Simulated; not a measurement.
# AlWO4: one candidate structure

Aim: relax AlWO4 from this start, structure reported for this formula (C2/m, No. 12), and see where it ends.

Method: DFT PBE, scalar-relativistic, plane waves, PAW.

### Step 1. The system as given

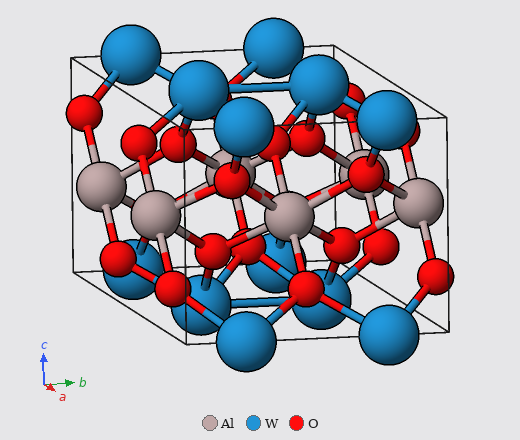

Start, viewed slightly off an axis; aluminium light grey, tungsten blue, oxygen red. Atoms on the faces are drawn again on the opposite ones. The cell drawn here is the conventional one.

Coordinates:

```
CELL_PARAMETERS angstrom
4.53450 -2.85250 0.00000
4.53450 2.85250 0.00000
-0.18145 0.00000 4.53737
ATOMIC_POSITIONS crystal
Al 0.25900 0.25900 0.48580
Al 0.74100 0.74100 0.51420
W 0.22840 0.77160 0.00000
W 0.77160 0.22840 0.00000
O 0.90550 0.39530 0.30120
O 0.60470 0.09450 0.69880
O 0.09450 0.60470 0.69880
O 0.39530 0.90550 0.30120
O 0.11410 0.11410 0.77910
O 0.88590 0.88590 0.22090
O 0.40230 0.40230 0.19750
O 0.59770 0.59770 0.80250
```

### Step 2. A first look at the start

input.yaml reads:

```yaml
crystal:
  lattice:
    - [4.5345, -2.8525, 0.0]
    - [4.5345, 2.8525, 0.0]
    - [-0.18145, 0.0, 4.53737]
  atoms:
    - { symbol: Al, position: [0.259, 0.259, 0.4858] }
    - { symbol: Al, position: [0.741, 0.741, 0.5142] }
    - { symbol: W, position: [0.2284, 0.7716, 0.0] }
    - { symbol: W, position: [0.7716, 0.2284, 0.0] }
    - { symbol: O, position: [0.9055, 0.3953, 0.3012] }
    - { symbol: O, position: [0.6047, 0.0945, 0.6988] }
    - { symbol: O, position: [0.0945, 0.6047, 0.6988] }
    - { symbol: O, position: [0.3953, 0.9055, 0.3012] }
    - { symbol: O, position: [0.1141, 0.1141, 0.7791] }
    - { symbol: O, position: [0.8859, 0.8859, 0.2209] }
    - { symbol: O, position: [0.4023, 0.4023, 0.1975] }
    - { symbol: O, position: [0.5977, 0.5977, 0.8025] }
basis:
  ecutwfc: 420
kpoints:
  mp_grid: { grid: [4, 4, 4] }
hamiltonian:
  xc: pbe
scf:
  occupations: { method: gaussian, width: 0.1 }
  lower_state_search: "off"
output:
  forces: true
  stress: true
  eigenvalues: true
```

Command:

```
dft run input.yaml --threads 1 --pin off --max-ram 2560MiB --backend cpu --events-out ev --progress --plain --runs-dir out
```

The log of the run:

```text
Warning: RAYON_NUM_THREADS=1 ignored (pool sized by the plan → 1); use --threads N
Engine: dft, aarch64-unknown-linux-gnu
Pseudopotentials: kind: paw
Pseudopotential: Al, paw, valence charge 3, recommended cutoff 420 eV (normal), Al.paw
Pseudopotential: W, paw, valence charge 14, recommended cutoff 420 eV (normal), W.paw
Pseudopotential: O, paw, valence charge 6, recommended cutoff 420 eV (normal), O.paw
Functional definition: PBE
  parameter kappa = 0.804
  parameter beta = 0.06672455060314922
  exchange = pbe_x(kappa = kappa, mu = beta*pi^2/3)
  correlation = pbe_c(beta = beta)
Crystal: 12 atoms, lattice volume = 117.379 Å³
Basis set: ecut = 420 eV, 2285 PW (Γ), exchange–correlation on 72×72×64 points (8 copies of the dense FFT grid, shifted against one another)
Bands: 53, of which v1, the nominal top of the filled ones, is band 41 counted from 1 (40 counted from 0)
Symmetry: 4 space group operations
Space group: C2/m (ITA 12), of the structure as read, at distance tolerance 4.9e-5 Å
k-points: 24 of 64
Non-local potential: Al, projectors of the file, l = 0: 2, l = 1: 2, l = 2: 1
Non-local potential: W, projectors of the file, l = 0: 3, l = 1: 2, l = 2: 2, l = 3: 1
Non-local potential: O, projectors of the file, l = 0: 2, l = 1: 2, l = 2: 1
PAW form: soft (Blöchl's): semilocal exchange-correlation on the pseudo side does not see the compensation charge
PAW one-centre angular grid: Al, 110 points (default); XC on 64 Gauss nodes
PAW one-centre angular grid: W, 590 points (default); XC on 64 Gauss nodes
PAW one-centre angular grid: O, 110 points (default); XC on 64 Gauss nodes
Initial density: superposition of atomic densities (neutral atoms: chi_scale 0, normalization atom), corrected by the library's trained network
Initial wavefunctions: pseudopotential atomic-orbital guess
Functional: x = pbe(κ = 0.804, μ = 0.2195149727645171), c = pbe(β = 0.06672455060314922)
SCF iter   1: F=—  HF=-26393.673133 eV  |F-HF|=—  |Δ(HF+E_count)|=         —  Δρ=3.72e-3  dr2=4.77e-3  ethr=1.77e-3  ⟨swp⟩=6.2  Hψ=5307  notcnv=0  defer=24
preconditioner: auto → Resta (q_TF=auto, 2.570 Å⁻¹)  ε∞=5.3  [insulator: Δε(μ)=1.145 eV  Ē_g=13.490 eV  σ=0.100 eV  W_gap=1.00  n_scr=26 (ndim 8)  ℏωp=27.8 eV  f_vac=0.000  D(μ)=0.00/eV (n_scr^D=0)  ε∞_Penn≈5.3]
SCF iter   2: F=—  HF=-26393.677212 eV  |F-HF|=—  |Δ(HF+E_count)|=   4.08e-3  Δρ=2.04e-3  dr2=1.45e-3  ethr=5.82e-6  ⟨swp⟩=2.1  Hψ=2430  notcnv=0  defer=35
SCF iter   3: F=—  HF=-26393.678884 eV  |F-HF|=—  |Δ(HF+E_count)|=   1.67e-3  Δρ=2.44e-4  dr2=3.31e-5  ethr=1.76e-6  ⟨swp⟩=2.0  Hψ=1707  notcnv=0
automatic band count: iteration 3 solves 49 bands in place of 53: the levels show a gap, and the empty bands left out lie too high to hold charge; the band table lists the bands solved (type scf.n_extra_bands for more)
SCF iter   4: F=—  HF=-26393.678984 eV  |F-HF|=—  |Δ(HF+E_count)|=   1.00e-4  Δρ=6.78e-5  dr2=3.30e-6  ethr=4.04e-8  ⟨swp⟩=2.0  Hψ=1892  notcnv=0
SCF iter   5: F=—  HF=-26393.678987 eV  |F-HF|=—  |Δ(HF+E_count)|=   2.54e-6  Δρ=1.31e-5  dr2=1.86e-7  ethr=4.02e-9  ⟨swp⟩=2.0  Hψ=1708  notcnv=0
SCF iter   6: F=-26393.678987 eV  HF=-26393.678987 eV  |F-HF|=8.89e-9  |Δ(HF+E_count)|=   1.75e-7  Δρ=4.07e-6  dr2=2.07e-8  ethr=1.22e-10  ⟨swp⟩=9.7  Hψ=5002  notcnv=0
SCF 1 converged in 6 iterations: F = -26393.678987 eV  dr2 = 2.07e-8
SCF converged after 6 iterations
Free energy (F): -26393.678987 eV
Harris-Foulkes:  -26393.678987 eV  (|F-HF|=8.89e-9)
Internal energy: -26393.678987 eV  (E = F + TS)
E sigma→0 (E₀):  -26393.678987 eV
Fermi energy:    11.886505 eV
--- Per-component energies (eV) ---
  E_band       = -365.741613
  E_kinetic    = 2372.265833
  E_local      = -4833.288503  (includes V_loc(G=0)·N_el)
  E_nonlocal   = 399.583857
  E_hartree    = 1767.652236
  E_xc         = -1208.122620
  E_vxc        = -1294.806061  (∫ρ·V_xc dr)
  E_paw        = -19326.216608  (= ΣΔE_a)
  E_vpaw       = -544.819870  (= ΣTr[D̂ρ^β])
  E_aug_tail   = 0.019814  (compensation charges beyond the density's cutoff)
  E_ewald      = -5565.572995
  E_smearing   = -0.000000  (= −TS)
  E_closure    = 0.000000  (closes the sum)
  Σ components = -26393.678987   (vs F -26393.678987, Δ=0.00e0)
--- Forces (eV/Å), atoms counted from 1 ---
  atom   1  Al     0.17579956    -0.00000000     0.21717023
  atom   2  Al    -0.17579956     0.00000000    -0.21717023
  atom   3  W     -0.00000000    -0.03734108    -0.00000000
  atom   4  W      0.00000000     0.03734108     0.00000000
  atom   5  O      0.24154082     0.21182264     0.32779156
  atom   6  O     -0.24154082     0.21182264    -0.32779156
  atom   7  O     -0.24154082    -0.21182264    -0.32779156
  atom   8  O      0.24154082    -0.21182264     0.32779156
  atom   9  O      0.54290436     0.00000000    -0.53214113
  atom  10  O     -0.54290436    -0.00000000     0.53214113
  atom  11  O     -0.27830042    -0.00000000     0.37001884
  atom  12  O      0.27830042     0.00000000    -0.37001884
  max |Σ_I F_I| component: 1.11e-16 eV/Å
--- Stress (GPa, compression-positive) ---
       11.746708       0.000000       0.880250
        0.000000      11.331055      -0.000000
        0.880255      -0.000000      11.755590
  P = ⅓ Tr σ = 11.6111 GPa (116.111 kbar)
--- Band table (eV; the first three rows and the last of 24) ---
  k-point 0: bands = ["-63.6694", "-63.6055", "-28.4212", "-28.2850", "-28.1935", "-27.8100", "-27.6235", "-27.4688", "-9.2001", "-7.8396", "-7.3799", "-7.2268", "-7.0479", "-6.7752", "-6.7652", "-6.7334", "2.5491", "3.0682", "4.3085", "4.4111", "4.4879", "5.2174", "5.4076", "5.6490", "5.7911", "5.8090", "6.2847", "6.5912", "7.3380", "7.3780", "7.4203", "7.6000", "7.6937", "8.1424", "8.7822", "9.0152", "9.1214", "9.5056", "9.5159", "10.2545", "11.0139", "12.7138", "13.1793", "13.9814", "14.2256", "15.3059", "16.5886", "17.9434", "18.0364"]
  k-point 1: bands = ["-63.6694", "-63.6055", "-28.4210", "-28.2858", "-28.1940", "-27.8108", "-27.6240", "-27.4687", "-8.9341", "-7.8711", "-7.5480", "-7.5461", "-7.1458", "-6.7565", "-6.6561", "-6.5588", "3.1071", "3.2208", "4.0933", "4.1004", "4.3148", "4.6689", "4.8717", "5.5465", "5.7395", "6.3319", "6.5657", "7.0738", "7.3442", "7.4397", "7.7011", "7.9285", "8.0576", "8.2087", "8.6412", "8.9178", "8.9234", "9.2457", "9.3613", "9.9457", "11.1571", "12.6179", "13.1980", "13.9233", "14.2790", "15.3141", "17.2246", "17.9181", "17.9947"]
  k-point 2: bands = ["-63.6694", "-63.6055", "-28.4208", "-28.2866", "-28.1945", "-27.8116", "-27.6246", "-27.4686", "-8.3287", "-8.1982", "-7.7088", "-7.6934", "-7.5201", "-6.7421", "-6.4331", "-6.4267", "3.3603", "3.4792", "3.5071", "3.7683", "4.6223", "5.1112", "5.3732", "5.4953", "5.5550", "5.8007", "5.8928", "6.9097", "7.4423", "7.7798", "7.9540", "7.9791", "8.2028", "8.5417", "8.7093", "8.7924", "8.9878", "9.3879", "9.4236", "9.5270", "11.2545", "12.4729", "13.1805", "13.8641", "14.2717", "15.3124", "17.8282", "17.8864", "18.0586"]
  k-point 23: bands = ["-63.6693", "-63.6055", "-28.4212", "-28.2879", "-28.1935", "-27.8131", "-27.6235", "-27.4686", "-8.5583", "-7.8852", "-7.8469", "-7.2260", "-7.0488", "-6.9249", "-6.8979", "-6.7751", "2.5061", "3.0397", "4.2901", "4.6081", "5.3119", "5.3676", "5.6590", "5.7258", "5.7910", "6.2772", "6.5546", "6.8341", "7.1647", "7.3469", "7.5549", "7.6846", "7.9472", "8.1152", "8.4319", "8.5735", "8.6189", "8.6199", "8.9424", "8.9871", "11.2334", "12.7235", "13.1594", "14.0439", "14.9652", "15.3432", "16.5140", "18.0067", "18.0096"]
```

Run time: 8.6 s. Hardware: 1 thread of Arm Neoverse V2, shared host; peak memory 0.41 GiB.

The probe gives pressure 11.6 GPa, largest force 0.76 eV/Å, gap on this mesh 1.15 eV. With stress or forces this large, a rough relaxation on a coarse mesh goes ahead of the careful one.

[end of part 1 of 3]
